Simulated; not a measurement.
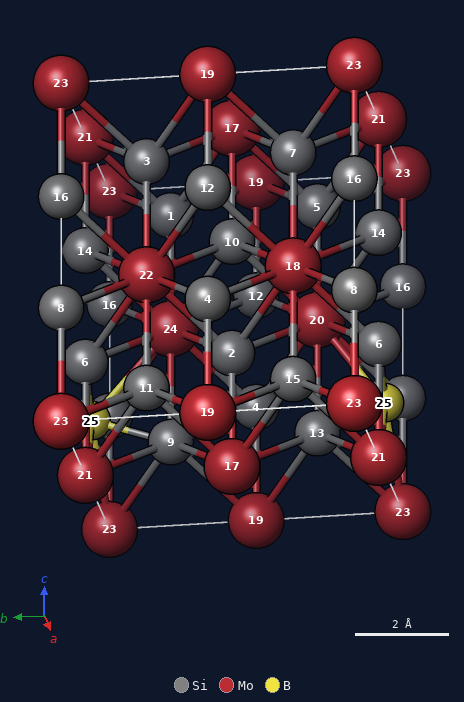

Figure 1. The input geometry (ball-and-stick view of the cell of the calculation, seen at an oblique angle; atoms are numbered from 1 in the order of the input).

# Mo$_{8}$Si$_{16}$B: geometry relaxation (part 1 of 2)

Mo$_{8}$Si$_{16}$B (defect cell, 25 atoms in the cell), computed with DFT PBE, scalar-relativistic, plane waves, PAW, no spin polarisation.

The structure derives from an entry of the Crystallography Open Database. It belongs to a series of runs on one base structure; here: B interstitial, charge +0, atoms relaxed. Figures and captions count atoms from 1; the log counts them from 0 in places.

Output:
```
Engine: dft, x86_64-unknown-linux-gnu
Pseudopotentials: kind: paw
Pseudopotential: Si, paw, valence charge 4, recommended cutoff 420 eV (normal), Si.paw
Pseudopotential: Mo, paw, valence charge 14, recommended cutoff 420 eV (normal), Mo.paw
Pseudopotential: B, paw, valence charge 3, recommended cutoff 420 eV (normal), B.paw
Functional definition: PBE
  parameter kappa = 0.804
  parameter beta = 0.06672455060314922
  exchange = pbe_x(kappa = kappa, mu = beta*pi^2/3)
  correlation = pbe_c(beta = beta)
Crystal: 25 atoms, lattice volume = 325.883 Å³
Basis set: ecut = 420 eV, 6335 PW (Γ), exchange–correlation on 90×90×108 points (8 copies of the dense FFT grid, shifted against one another)
Bands: 115, of which v1, the nominal top of the filled ones, is band 90 counted from 1 (89 counted from 0)
Symmetry: 1 space group operations
Space group: P1 (ITA 1), of the structure as read, at distance tolerance 6.9e-5 Å
k-points: 24 of 48 (time reversal used)
Non-local potential: Si, projectors of the file, l = 0: 2, l = 1: 2, l = 2: 2
Non-local potential: Mo, projectors of the file, l = 0: 3, l = 1: 2, l = 2: 2, l = 3: 1
Non-local potential: B, projectors of the file, l = 0: 2, l = 1: 2, l = 2: 1
PAW form: soft (Blöchl's): semilocal exchange-correlation on the pseudo side does not see the compensation charge
PAW one-centre angular grid: Si, 110 points (default); XC on 64 Gauss nodes
PAW one-centre angular grid: Mo, 590 points (default); XC on 64 Gauss nodes
PAW one-centre angular grid: B, 110 points (default); XC on 64 Gauss nodes
Initial density: superposition of atomic densities (neutral atoms: chi_scale 0, normalization atom), corrected by the library's trained network
Initial wavefunctions: pseudopotential atomic-orbital guess
Functional: x = pbe(κ = 0.804, μ = 0.2195149727645171), c = pbe(β = 0.06672455060314922)
SCF iter   1: F=—  HF=-49982.487595 eV  |F-HF|=—  |Δ(HF+E_count)|=         —  Δρ=6.09e-3  dr2=1.72e-1  ethr=1.77e-3  ⟨swp⟩=7.4  Hψ=11957  notcnv=0
preconditioner: auto → Kerker (q_TF=auto, 2.469 Å⁻¹)  [metal: Δε(μ)=0.035 eV  Ē_g=7.327 eV  σ=0.100 eV  W_gap=0.19  n_scr=82 (ndim 8)  ℏωp=22.1 eV  f_vac=0.000  D(μ)=8.88/eV (n_scr^D=64)]
SCF iter   2: F=—  HF=-49982.474651 eV  |F-HF|=—  |Δ(HF+E_count)|=   1.29e-2  Δρ=3.26e-3  dr2=5.40e-2  ethr=9.59e-5  ⟨swp⟩=1.0  Hψ=3192  notcnv=0
SCF iter   3: F=—  HF=-49982.467802 eV  |F-HF|=—  |Δ(HF+E_count)|=   6.85e-3  Δρ=4.77e-4  dr2=1.29e-3  ethr=3.02e-5  ⟨swp⟩=2.0  Hψ=3003  notcnv=0
SCF iter   4: F=—  HF=-49982.467781 eV  |F-HF|=—  |Δ(HF+E_count)|=   2.10e-5  Δρ=1.38e-4  dr2=1.13e-4  ethr=7.23e-7  ⟨swp⟩=2.0  Hψ=3759  notcnv=0
iter 5 did not close the SCF: its close was put off for the readings that it lacked (scf_convergence_deferred on its scf_iter line)
SCF iter   5: F=-49982.467755 eV  HF=-49982.467757 eV  |F-HF|=2.31e-6  |Δ(HF+E_count)|=   2.37e-5  Δρ=2.98e-5  dr2=3.91e-6  ethr=6.33e-8  ⟨swp⟩=2.0  Hψ=3553  notcnv=0
SCF iter   6: F=-49982.467757 eV  HF=-49982.467757 eV  |F-HF|=1.16e-7  |Δ(HF+E_count)|=   5.89e-7  Δρ=5.96e-6  dr2=1.83e-7  ethr=2.19e-9  ⟨swp⟩=13.3  Hψ=21761  notcnv=0
SCF 1 converged in 6 iterations: F = -49982.467757 eV  dr2 = 1.83e-7
  greatest PAW one-centre occupation: 0.998 electrons in one spin orbital (limit 2), on the Mo atom at site 23 (counted from 0), in its partial waves of l = 0
relax step   1: F+E_penalty+E_count = -49982.46775663 eV  Δ(F+E_penalty+E_count) = +0.000e0 eV  max|allowed force component| = 1.252e1 eV/Å  Δτ_max = 0.0000 Å  (6 SCF iters, dr2 threshold 1.00e-5 eV, accepted)
Initial density: handed on by an earlier stage of this run
Initial wavefunctions: those handed on with the density
iter 1 solved again at ethr=5.55e-4 eV; its pass at ethr=3.10e-3 eV (dr2=9.93e-1 eV) is discarded
SCF iter   1: F=—  HF=-49985.181649 eV  |F-HF|=—  |Δ(HF+E_count)|=         —  Δρ=1.09e-2  dr2=9.67e-1  ethr=5.55e-4  ⟨swp⟩=1.0  Hψ=8822  notcnv=0  defer=396
preconditioner: auto → Kerker (q_TF=auto, 2.469 Å⁻¹)  [metal: Δε(μ)=0.035 eV  Ē_g=7.329 eV  σ=0.100 eV  W_gap=0.19  n_scr=82 (ndim 8)  ℏωp=22.1 eV  f_vac=0.000  D(μ)=9.80/eV (n_scr^D=80)]
SCF iter   2: F=—  HF=-49985.044701 eV  |F-HF|=—  |Δ(HF+E_count)|=   1.37e-1  Δρ=5.91e-3  dr2=3.21e-1  ethr=5.40e-4  ⟨swp⟩=2.0  Hψ=3210  notcnv=0  defer=396
SCF iter   3: F=—  HF=-49984.979383 eV  |F-HF|=—  |Δ(HF+E_count)|=   6.53e-2  Δρ=6.64e-4  dr2=4.68e-3  ethr=1.79e-4  ⟨swp⟩=2.0  Hψ=3842  notcnv=0  defer=396
SCF iter   4: F=—  HF=-49984.978676 eV  |F-HF|=—  |Δ(HF+E_count)|=   7.08e-4  Δρ=1.32e-4  dr2=1.09e-4  ethr=2.62e-6  ⟨swp⟩=2.0  Hψ=3789  notcnv=0  defer=396
iter 5 did not close the SCF: its close was put off for the readings that it lacked (scf_convergence_deferred on its scf_iter line)
SCF iter   5: F=-49984.978648 eV  HF=-49984.978653 eV  |F-HF|=4.91e-6  |Δ(HF+E_count)|=   2.22e-5  Δρ=2.71e-5  dr2=6.20e-6  ethr=6.07e-8  ⟨swp⟩=2.0  Hψ=3706  notcnv=0  defer=396
SCF iter   6: F=-49984.978652 eV  HF=-49984.978652 eV  |F-HF|=1.24e-7  |Δ(HF+E_count)|=   8.42e-7  Δρ=5.37e-6  dr2=1.73e-7  ethr=3.46e-9  ⟨swp⟩=15.4  Hψ=21988  notcnv=0
SCF 2 converged in 6 iterations: F = -49984.978652 eV  dr2 = 1.73e-7
  greatest PAW one-centre occupation: 0.998 electrons in one spin orbital (limit 2), on the Mo atom at site 18 (counted from 0), in its partial waves of l = 0
relax step   2: F+E_penalty+E_count = -49984.97865234 eV  Δ(F+E_penalty+E_count) = -2.511e0 eV  max|allowed force component| = 5.885e0 eV/Å  Δτ_max = 0.1255 Å  (6 SCF iters, dr2 threshold 1.00e-4 eV, accepted)
iter 1 solved again at ethr=6.59e-4 eV; its pass at ethr=3.10e-3 eV (dr2=1.18e0 eV) is discarded
SCF iter   1: F=—  HF=-49986.274594 eV  |F-HF|=—  |Δ(HF+E_count)|=         —  Δρ=1.27e-2  dr2=1.15e0  ethr=6.59e-4  ⟨swp⟩=1.0  Hψ=8968  notcnv=0  defer=407
preconditioner: auto → Kerker (q_TF=auto, 2.469 Å⁻¹)  [metal: Δε(μ)=0.035 eV  Ē_g=7.325 eV  σ=0.100 eV  W_gap=0.20  n_scr=82 (ndim 8)  ℏωp=22.1 eV  f_vac=0.000  D(μ)=11.02/eV (n_scr^D=82)]
SCF iter   2: F=—  HF=-49986.091285 eV  |F-HF|=—  |Δ(HF+E_count)|=   1.83e-1  Δρ=7.01e-3  dr2=3.72e-1  ethr=6.42e-4  ⟨swp⟩=2.0  Hψ=3031  notcnv=0  defer=407
SCF iter   3: F=—  HF=-49986.004603 eV  |F-HF|=—  |Δ(HF+E_count)|=   8.67e-2  Δρ=6.90e-4  dr2=3.61e-3  ethr=2.08e-4  ⟨swp⟩=2.0  Hψ=3847  notcnv=0  defer=407
SCF iter   4: F=—  HF=-49986.003918 eV  |F-HF|=—  |Δ(HF+E_count)|=   6.85e-4  Δρ=1.51e-4  dr2=1.67e-4  ethr=2.02e-6  ⟨swp⟩=2.0  Hψ=3980  notcnv=0  defer=407
iter 5 did not close the SCF: its close was put off for the readings that it lacked (scf_convergence_deferred on its scf_iter line)
SCF iter   5: F=-49986.003882 eV  HF=-49986.003888 eV  |F-HF|=5.07e-6  |Δ(HF+E_count)|=   3.03e-5  Δρ=3.03e-5  dr2=6.56e-6  ethr=9.32e-8  ⟨swp⟩=2.0  Hψ=3391  notcnv=0  defer=407
SCF iter   6: F=-49986.003886 eV  HF=-49986.003887 eV  |F-HF|=2.13e-7  |Δ(HF+E_count)|=   9.99e-7  Δρ=7.20e-6  dr2=3.07e-7  ethr=3.66e-9  ⟨swp⟩=15.3  Hψ=22553  notcnv=0
SCF 3 converged in 6 iterations: F = -49986.003886 eV  dr2 = 3.07e-7
  greatest PAW one-centre occupation: 0.998 electrons in one spin orbital (limit 2), on the Mo atom at site 17 (counted from 0), in its partial waves of l = 0
relax step   3: F+E_penalty+E_count = -49986.00388630 eV  Δ(F+E_penalty+E_count) = -1.025e0 eV  max|allowed force component| = 2.210e-1 eV/Å  Δτ_max = 0.1391 Å  (6 SCF iters, dr2 threshold 1.00e-4 eV, accepted)
SCF iter   1: F=—  HF=-49986.020402 eV  |F-HF|=—  |Δ(HF+E_count)|=         —  Δρ=1.78e-3  dr2=1.65e-2  ethr=2.34e-4  ⟨swp⟩=2.0  Hψ=4970  notcnv=0  defer=406
preconditioner: auto → Kerker (q_TF=auto, 2.469 Å⁻¹)  [metal: Δε(μ)=0.060 eV  Ē_g=7.323 eV  σ=0.100 eV  W_gap=0.33  n_scr=82 (ndim 8)  ℏωp=22.1 eV  f_vac=0.000  D(μ)=10.32/eV (n_scr^D=80)]
SCF iter   2: F=—  HF=-49986.017541 eV  |F-HF|=—  |Δ(HF+E_count)|=   2.86e-3  Δρ=1.01e-3  dr2=5.86e-3  ethr=9.22e-6  ⟨swp⟩=1.0  Hψ=3192  notcnv=0  defer=406
SCF iter   3: F=—  HF=-49986.016013 eV  |F-HF|=—  |Δ(HF+E_count)|=   1.53e-3  Δρ=1.04e-4  dr2=9.17e-5  ethr=3.27e-6  ⟨swp⟩=2.0  Hψ=3740  notcnv=0  defer=406
SCF iter   4: F=—  HF=-49986.016119 eV  |F-HF|=—  |Δ(HF+E_count)|=   1.05e-4  Δρ=2.03e-5  dr2=4.26e-6  ethr=5.12e-8  ⟨swp⟩=2.0  Hψ=3366  notcnv=0  defer=406
iter 5 did not close the SCF: its close was put off for the readings that it lacked (scf_convergence_deferred on its scf_iter line)
SCF iter   5: F=-49986.016118 eV  HF=-49986.016118 eV  |F-HF|=1.30e-7  |Δ(HF+E_count)|=   4.94e-7  Δρ=4.15e-6  dr2=1.61e-7  ethr=2.38e-9  ⟨swp⟩=2.0  Hψ=3288  notcnv=0  defer=406
SCF iter   6: F=-49986.016118 eV  HF=-49986.016118 eV  |F-HF|=9.95e-9  |Δ(HF+E_count)|=   1.78e-8  Δρ=1.24e-6  dr2=1.25e-8  ethr=8.99e-11  ⟨swp⟩=13.2  Hψ=19706  notcnv=0
SCF 4 converged in 6 iterations: F = -49986.016118 eV  dr2 = 1.25e-8
relax step   4: F+E_penalty+E_count = -49986.01611815 eV  Δ(F+E_penalty+E_count) = -1.223e-2 eV  max|allowed force component| = 3.586e-2 eV/Å  Δτ_max = 0.0324 Å  (6 SCF iters, dr2 threshold 3.05e-6 eV, accepted)
SCF iter   1: F=—  HF=-49986.016471 eV  |F-HF|=—  |Δ(HF+E_count)|=         —  Δρ=2.90e-4  dr2=2.89e-4  ethr=3.34e-6  ⟨swp⟩=2.1  Hψ=4778  notcnv=0
preconditioner: auto → Kerker (q_TF=auto, 2.469 Å⁻¹)  [metal: Δε(μ)=0.062 eV  Ē_g=7.321 eV  σ=0.100 eV  W_gap=0.34  n_scr=82 (ndim 8)  ℏωp=22.1 eV  f_vac=0.000  D(μ)=10.40/eV (n_scr^D=82)]
SCF iter   2: F=—  HF=-49986.016428 eV  |F-HF|=—  |Δ(HF+E_count)|=   4.34e-5  Δρ=1.75e-4  dr2=1.13e-4  ethr=1.61e-7  ⟨swp⟩=1.0  Hψ=3192  notcnv=0
SCF iter   3: F=—  HF=-49986.016411 eV  |F-HF|=—  |Δ(HF+E_count)|=   1.63e-5  Δρ=1.48e-5  dr2=1.16e-6  ethr=6.32e-8  ⟨swp⟩=2.0  Hψ=3612  notcnv=0
SCF iter   4: F=—  HF=-49986.016521 eV  |F-HF|=—  |Δ(HF+E_count)|=   1.09e-4  Δρ=4.52e-6  dr2=9.21e-8  ethr=5.59e-11  ⟨swp⟩=12.0  Hψ=19552  notcnv=0
iter 5 did not close the SCF: its close was put off for the readings that it lacked (scf_convergence_deferred on its scf_iter line)
SCF iter   5: F=-49986.016521 eV  HF=-49986.016521 eV  |F-HF|=2.90e-9  |Δ(HF+E_count)|=   6.58e-9  Δρ=7.78e-7  dr2=3.81e-9  ethr=5.14e-11  ⟨swp⟩=2.0  Hψ=3247  notcnv=0
SCF iter   6: F=-49986.016521 eV  HF=-49986.016521 eV  |F-HF|=9.46e-11  |Δ(HF+E_count)|=  7.06e-10  Δρ=1.92e-7  dr2=1.75e-10  ethr=2.13e-12  ⟨swp⟩=5.0  Hψ=13255  notcnv=0
SCF 5 converged in 6 iterations: F = -49986.016521 eV  dr2 = 1.75e-10
relax step   5: F+E_penalty+E_count = -49986.01652065 eV  Δ(F+E_penalty+E_count) = -4.025e-4 eV  max|allowed force component| = 1.822e-2 eV/Å  Δτ_max = 0.0046 Å  (6 SCF iters, accepted)
```

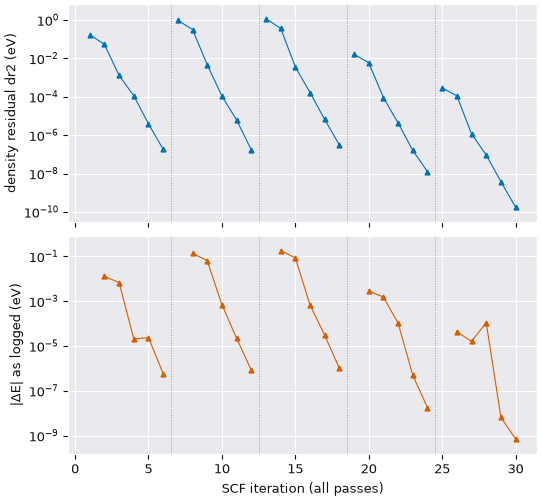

Figure 2. Convergence of the self-consistent field: density residual dr2 and size of the energy change against the SCF iteration. The dotted lines part the SCF passes of the relaxation: geometry steps, rejected trials and re-solves on a re-selected basis. The 5 passes take 6 iterations each, 30 in all.

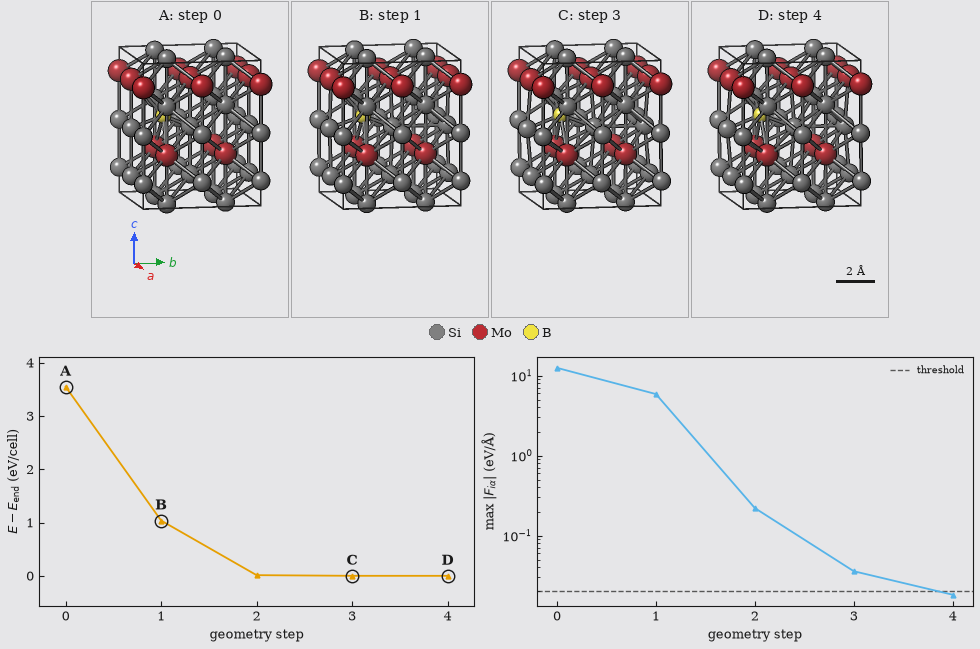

Figure 3. Frames of the relaxation (ball-and-stick view of the cell of the calculation (origin shifted), seen slightly off an axis) above the curves, on which the letters mark them (the first geometry is step 0 here and step 1 in the log).

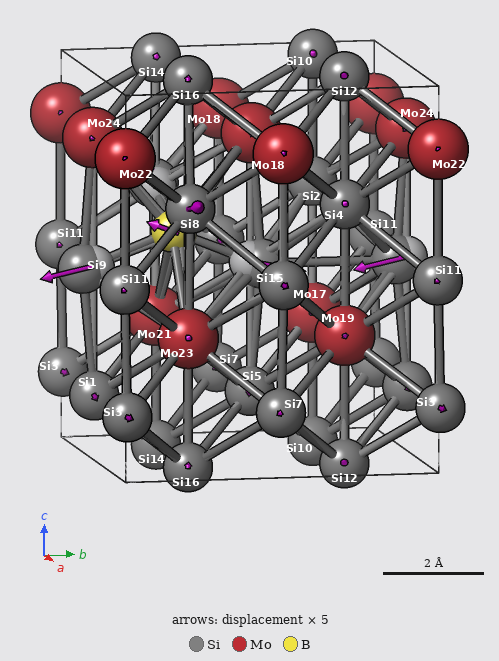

Figure 4. Start (faint) and end (solid) with the displacements as pink arrows, magnified 5 times (ball-and-stick view of the cell of the calculation (origin shifted), seen slightly off an axis). After 4 geometry steps the energy has fallen by 3.549 eV per cell of the calculation. Largest force component: 13 eV/Å at the start, 0.018 eV/Å at the end. The largest move is that of Si13, 0.24 Å. Largest moves by element: Si 0.24 Å, B 0.15 Å, Mo 0.03 Å. The cell stays as it was. Among the contacts that change: Si6–Si8 3.217 → 2.761 Å, Si13–B25 1.590 → 1.971 Å, Si6–B25 1.767 → 1.971 Å, Si13–Mo17 2.619 → 2.481 Å. (Atoms are counted from 1 in the order of the input.)

```
SCF converged after 6 iterations
Free energy (F): -49986.016521 eV
Harris-Foulkes:  -49986.016521 eV  (|F-HF|=9.46e-11)
Internal energy: -49985.964559 eV  (E = F + TS)
E sigma→0 (E₀):  -49985.990540 eV
Entropy (-TS):   -0.051962 eV (-2.078 meV/atom)
Fermi energy:    16.539738 eV
--- Per-component energies (eV) ---
  E_band       = -338.968478
  E_kinetic    = 4310.501130
  E_local      = -9170.131026  (includes V_loc(G=0)·N_el)
  E_nonlocal   = 1557.827611
  E_hartree    = 3415.795260
  E_xc         = -2423.163856
  E_vxc        = -2672.922519  (∫ρ·V_xc dr)
  E_paw        = -33894.378785  (= ΣΔE_a)
  E_vpaw       = -1195.834923  (= ΣTr[D̂ρ^β])
  E_aug_tail   = 0.000368  (compensation charges beyond the density's cutoff)
  E_ewald      = -13782.415262
  E_smearing   = -0.051962  (= −TS)
  E_closure    = -0.000000  (closes the sum)
  Σ components = -49986.016521   (vs F -49986.016521, Δ=0.00e0)
--- Forces (eV/Å), atoms counted from 1 ---
  atom   1  Si    -0.00000257    -0.00342700     0.00150911
  atom   2  Si    -0.00212068     0.00007025    -0.00223467
  atom   3  Si    -0.00002456    -0.00026426    -0.00033100
  atom   4  Si     0.00212770     0.00009664    -0.00224309
  atom   5  Si    -0.00000251     0.00346319     0.00149559
  atom   6  Si    -0.00486582     0.00019845    -0.00558051
  atom   7  Si     0.00002518     0.00020670    -0.00031257
  atom   8  Si     0.00488075     0.00018641    -0.00558198
  atom   9  Si    -0.00000456    -0.00494739     0.00542464
  atom  10  Si    -0.00021943    -0.00000463     0.00028995
  atom  11  Si    -0.00002516    -0.00218916     0.00234597
  atom  12  Si     0.00022567     0.00001232     0.00028423
  atom  13  Si     0.00000196     0.00503891     0.00543644
  atom  14  Si    -0.00347152     0.00001802    -0.00147643
  atom  15  Si     0.00000229     0.00206968     0.00233088
  atom  16  Si     0.00347054     0.00002460    -0.00147274
  atom  17  Mo     0.00181810     0.00002303    -0.00401375
  atom  18  Mo     0.00006145    -0.00222173     0.00405614
  atom  19  Mo    -0.00183476    -0.00009931    -0.00399173
  atom  20  Mo    -0.00007591     0.00999214    -0.01811469
  atom  21  Mo    -0.00984417    -0.00003196     0.01806838
  atom  22  Mo    -0.00004963     0.00204542     0.00401176
  atom  23  Mo     0.00985072     0.00005083     0.01809500
  atom  24  Mo     0.00008317    -0.01010142    -0.01821781
  atom  25  B     -0.00000705    -0.00020931     0.00022311
  max |Σ_I F_I| component: 7.99e-7 eV/Å
--- Band table (eV; the first three rows and the last of 24) ---
  k-point 0: bands = ["-44.7049", "-44.7046", "-44.6891", "-44.6891", "-44.6314", "-44.6312", "-44.6153", "-44.6153", "-19.0117", "-19.0108", "-18.9777", "-18.9745", "-18.9601", "-18.9600", "-18.9272", "-18.9240", "-18.8889", "-18.8747", "-18.8669", "-18.8665", "-18.8121", "-18.8058", "-18.8041", "-18.8031", "-18.7714", "-18.7713", "-18.7369", "-18.7368", "-18.7330", "-18.7328", "-18.7098", "-18.7097", "2.3710", "4.1601", "4.9591", "4.9873", "5.9440", "6.1696", "6.2874", "6.4153", "6.5097", "6.6611", "6.9240", "7.5300", "7.5602", "8.0933", "8.9258", "9.1784", "9.3797", "9.7343", "9.8717", "10.0977", "10.2598", "10.3921", "10.4636", "11.0096", "11.2763", "11.6669", "12.0123", "12.0860", "12.1681", "12.4514", "12.4833", "12.7255", "12.7961", "12.8944", "13.0831", "13.1485", "13.2288", "13.2835", "13.3180", "13.4290", "13.4744", "13.5342", "13.6406", "13.6449", "13.6592", "13.7852", "14.2121", "14.5495", "14.5727", "14.6784", "14.9865", "15.1815", "15.2273", "15.3316", "15.3488", "15.4155", "15.9196", "16.6277", "17.4323", "17.4324", "17.8174", "17.8268", "17.8907", "18.0374", "18.1074", "18.1168", "18.1237", "18.4872", "18.5306", "18.6587", "18.7150", "18.7751", "18.8944", "18.9881", "19.0453", "19.1599", "19.2034", "19.2527", "19.3707", "19.3919", "19.4676", "19.5685", "19.6439"]
  k-point 1: bands = ["-44.7048", "-44.7047", "-44.6891", "-44.6891", "-44.6314", "-44.6312", "-44.6153", "-44.6153", "-19.0118", "-19.0109", "-18.9769", "-18.9753", "-18.9602", "-18.9602", "-18.9264", "-18.9248", "-18.8851", "-18.8778", "-18.8667", "-18.8665", "-18.8106", "-18.8072", "-18.8040", "-18.8036", "-18.7714", "-18.7713", "-18.7369", "-18.7368", "-18.7329", "-18.7328", "-18.7098", "-18.7097", "2.5846", "3.6051", "4.9789", "5.1411", "5.9456", "5.9831", "6.4726", "6.5351", "6.7167", "6.9291", "7.0461", "7.3241", "7.3773", "8.1372", "8.5996", "8.7926", "9.2562", "9.8095", "9.8981", "10.0896", "10.5156", "10.6178", "10.9480", "11.0300", "11.2954", "11.3765", "12.0618", "12.1008", "12.2741", "12.4445", "12.5631", "12.6332", "12.7856", "12.9529", "13.1402", "13.2707", "13.3558", "13.3865", "13.4521", "13.5209", "13.5462", "13.5992", "13.6221", "13.6609", "13.6903", "13.8304", "13.9425", "14.1007", "14.1287", "14.2561", "14.8747", "14.9046", "15.3013", "15.3768", "15.8933", "15.9609", "16.4677", "16.5611", "16.8792", "17.0390", "17.5005", "17.7246", "17.7514", "17.9226", "17.9627", "18.0211", "18.0438", "18.1372", "18.2046", "18.2927", "18.4439", "18.6140", "18.6972", "18.8119", "18.9874", "19.0365", "19.1800", "19.3834", "19.4791", "19.6394", "19.6697", "19.7997", "19.9818"]
```

The PBE relaxation behind this (25 atoms in its input) took 73 s on 4 threads of Intel Xeon 6975P-C (Granite Rapids), with a peak memory of 1.5 GiB. The command was `dft run input.yaml --threads 4 --pin off --max-ram 10240MiB --backend cpu --events-out ev --progress --plain --runs-dir out`. The host was shared, and the program was a development build.
